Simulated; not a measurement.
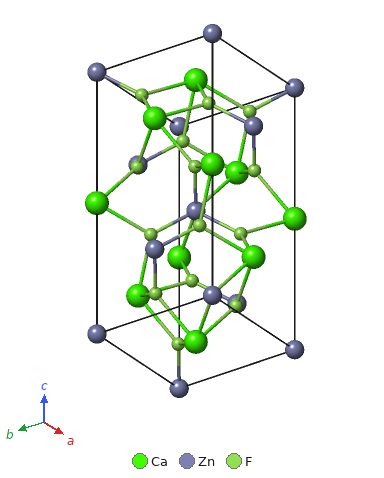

The figure gives a ball-and-stick picture of the atoms, viewed from a general direction. Thin lines show the conventional unit cell, with boundary atoms drawn in all their periodic places.

Size of the cell: a = 5.25 Å, b = 5.25 Å, c = 10.99 Å, α = 90.00°, β = 90.00°, γ = 90.00°.

The bonds drawn are Ca–F up to 2.92 Å, F–Zn up to 2.33 Å (cut-off distances).

The composition is CaZnF$_{4}$.

Q: Which of the Bravais lattices applies?

A: Body-centred tetragonal.

Q: Give the coordination environment of Zn.

A: Four F in a distorted tetrahedral arrangement at about 1.9 Å.

Q: How do the bonded atoms link up through the crystal?

A: With all bonds counted the structure is a three-dimensional framework. Leaving out the bonds to Ca, what remains is separate ZnF4 groups.

The structure comes from a structure as deposited in the Crystallography Open Database. The geometry was optimised with DFT PBEsol, scalar-relativistic, plane waves, PAW.

Time and hardware: the PBEsol cell relaxation behind this (12 atoms in its input) needed 3 min on one thread of Intel Xeon at 2.7 GHz, with a peak memory of 0.63 GiB. The host was shared, and the program was a development build.
